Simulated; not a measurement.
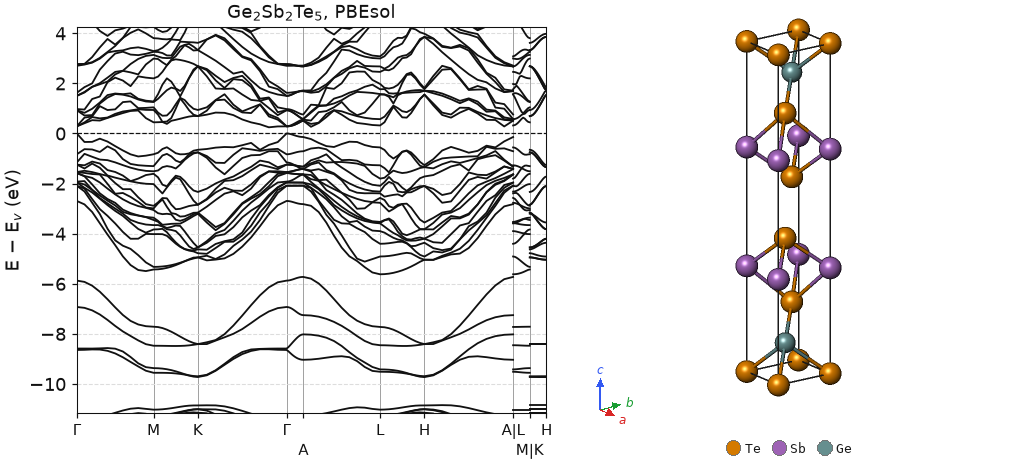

Band structure, beside the structure. Energies are counted from the top of the valence band.

The input:

```yaml
crystal:
  lattice:
    - [4.2940644248, 0.0, 0.0]
    - [-2.1470322124, 3.7187688774, 0.0]
    - [0.0, 0.0, 17.101346]
  atoms:
    - { symbol: Te, position: [0.6666666667, 0.3333333333, 0.419892] }
    - { symbol: Te, position: [0.3333333333, 0.6666666667, 0.580108] }
    - { symbol: Te, position: [0.3333333333, 0.6666666667, 0.201542] }
    - { symbol: Te, position: [0.6666666667, 0.3333333333, 0.798458] }
    - { symbol: Te, position: [0.0, 0.0, 0.0] }
    - { symbol: Sb, position: [0.0, 0.0, 0.320068] }
    - { symbol: Sb, position: [0.0, 0.0, 0.679932] }
    - { symbol: Ge, position: [0.6666666667, 0.3333333333, 0.102895] }
    - { symbol: Ge, position: [0.3333333333, 0.6666666667, 0.897105] }
hamiltonian:
  xc: pbesol
  pseudopotentials: { kind: paw }
kpoints:
  mp_grid: { grid: [7, 7, 2] }
  band_path:
    path:
      - [[0.0, 0.0, 0.0], [0.5, 0.0, 0.0], [0.3333333333, 0.3333333333, 0.0], [0.0, 0.0, 0.0], [0.0, 0.0, 0.5], [0.5, 0.0, 0.5], [0.3333333333, 0.3333333333, 0.5], [0.0, 0.0, 0.5]]
      - [[0.5, 0.0, 0.5], [0.5, 0.0, 0.0]]
      - [[0.3333333333, 0.3333333333, 0.0], [0.3333333333, 0.3333333333, 0.5]]
    npoints: 10
scf:
  occupations: { method: fermi_dirac, width: 0.05 }
  n_extra_bands: 22
output:
  forces: true
  stress: true
  eigenvalues: true
  fatbands: false
```

System: Ge₂Sb₂Te₅, space group P-3m1 (No. 164), 9 atoms in the cell.

Level of theory: PBEsol, built-in PAW, no spin polarisation, no spin-orbit coupling, 7×7×2 k mesh, 420 eV cutoff, Fermi-Dirac smearing of 0.05 eV.

Metal, semiconductor or insulator, and what is the gap?

The bands leave a gap. The gap along this path is 0.24 eV, from the valence-band top at Γ to the conduction-band bottom between K and Γ; the smallest direct gap, at Γ, is only slightly larger at 0.28 eV. At Γ the lowest conduction band lies only 0.04 eV higher.

How much do the top valence band and the lowest conduction band disperse along the path?

The top valence band spans 1.3 eV and the lowest conduction band 1.3 eV.

How many bands meet at the valence-band top?

The top valence level at Γ is a single band, not degenerate (spin aside).

What are the direct gaps at L, K and H?

The direct gaps are 0.88 eV at L, 1.34 eV at K and 2.82 eV at H.

Spin-orbit coupling is left out, which matters for Te, Sb and Ge and can close so small a gap. The PAW data sets were made with another functional. LDA, GGA and most meta-GGA functionals understate gaps. The cell comes from a database of computed structures, and whether it is the stable form of this composition wasn't checked.

A run of the PBEsol band structure behind this (9 atoms in its input) needed 19 s (wall time) on 4 threads of Arm Neoverse V2, with a peak memory of 1.5 GiB. The command was `dft run input.yaml --threads 4 --pin off --max-ram 11264MiB --backend cpu --events-out ev --progress --plain --runs-dir out`. The host was shared, and the program was a development build.
